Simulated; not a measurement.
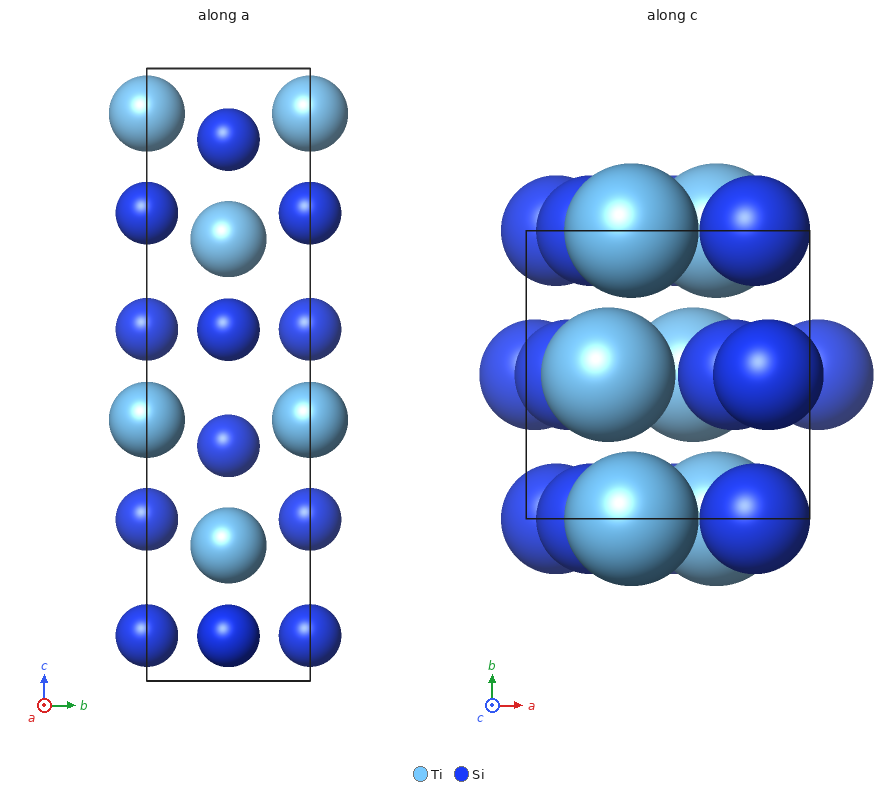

Crystal structure, spheres-only style, seen along the a axis and along the c axis. Lines trace the edges of the conventional unit cell.

TiSi$_{2}$, space group Pm (No. 6), a = 3.52 Å, b = 3.56 Å, c = 13.42 Å, α = 90.00°, β = 96.02°, γ = 90.00°.

Level of theory and settings: unnamed code, DFT PBEsol, scalar-relativistic, plane waves, PAW, plane waves up to 420 eV, k-points about 0.14 Å⁻¹ apart, Gaussian smearing of 0.15 eV, no spin polarisation.

**How large a gap does the method give, if there is one?**

No gap: in this calculation bands cross the Fermi level.

**State the hydrostatic pressure.**

The computed pressure is 6.1 GPa (compressed: it would expand). The stress isn't hydrostatic: its largest component is 15.7 GPa in size.

The model was built from a structure listed in the Materials Project. The cell was then strained or its atoms displaced on purpose. It was run through an electronic-structure code as a DFT input.

At this level of theory the run's own cell isn't at rest (compressed, at 6 GPa and forces up to 8.4 eV/Å), so its distances can differ from those at equilibrium, the more so the softer the solid.

Timing: a run of the PBEsol single point behind this (12 atoms in its input) took 66 s of wall time on 2 threads of Arm Neoverse V2, with a peak memory of 1.2 GiB. Launch command: `dft run input.yaml --threads 2 --pin off --max-ram 5120MiB --backend cpu --events-out ev --progress --plain --runs-dir out`. The host was shared, and the program was a development build.
